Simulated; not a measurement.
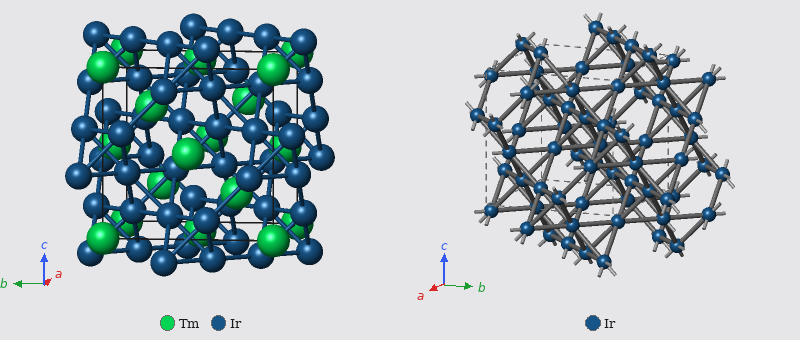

Left: the structure. Right: its underlying net. Nodes are coloured by element. Edges to nodes outside the piece are drawn as stubs.

The compound is TmIr2 (space group Fd-3m, No. 227), taken as a calculation's input that goes back to an entry of the Crystallography Open Database (an earlier step may have relaxed or displaced it).

Bonds are taken as Ir–Ir below 3 Å; Tm is left out of the net, as the electropositive filling of the structure. Atoms with one bond or none are removed and atoms with two bonds are replaced by edges, until no such atom is left.

The result is a uninodal 6-connected, three-periodic net: Ir is a 6-connected node. It is the crs net, known from the B net of the cubic Laves phase and of pyrochlore. It is a single net, without interpenetration.

```csv
node,links,point symbol,coordination sequence
Ir,6,3⁶·6⁶·7³,6 18 48 78 126 182 240 330 390 522
```

Cost: the calculation behind this (6 atoms in its input) took 10 min of wall time on 2 threads (processor not recorded). The program was a development build.
